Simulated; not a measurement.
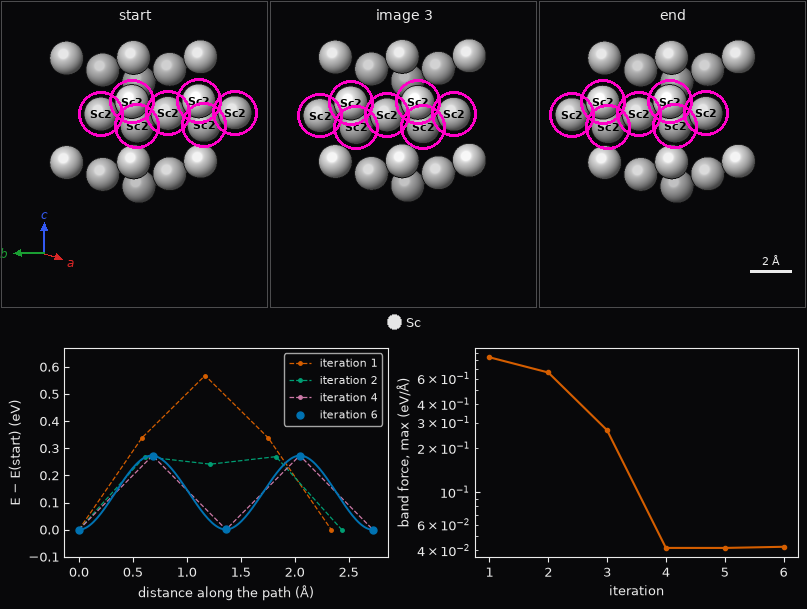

A search for the minimum-energy path of a 2-atom cell of Sc (set up in P6_3/mmc) by the nudged elastic band. Images are numbered from 0 (start) to 4 (end). The plot follows the band through its iterations. The picture is a spheres-only view of the atoms within 5.3 Å of the middle of the path, seen from a free direction. The moving atom is ringed, with any periodic copies.

Theory: DFT, LDA, all-electron LAPW, scalar-relativistic. Set-up: plane-wave cutoff 233 eV; k-point mesh 8 × 8 × 4; Fermi-Dirac smearing 0.05 eV; 3 movable images; climbing image.

**Judge this run.**

The run is converged, with reservations. The band converged in 6 iterations. The largest component of the band force went from 0.84 to 0.042 eV/Å. The climbing image converged on the top of the path. The first iteration put the highest image at 0.568 eV. The two ends have the same energy, and the highest point, image 3, lies 0.273 eV above the start. The profile has 2 maxima (images 1, 3) with a dip at image 2 (0.001 eV), so the process runs in steps.

Timing: the run behind this (2 atoms in its input) needed 7.1 min (wall time) on 4 threads of Arm Neoverse V1, with a peak memory of 1 GiB. The command was `dft run input.yaml --threads 4 --pin off --max-ram 4096MiB --backend cpu --events-out ev --progress --plain --runs-dir out`. The host was shared with other jobs. The program was a development build.
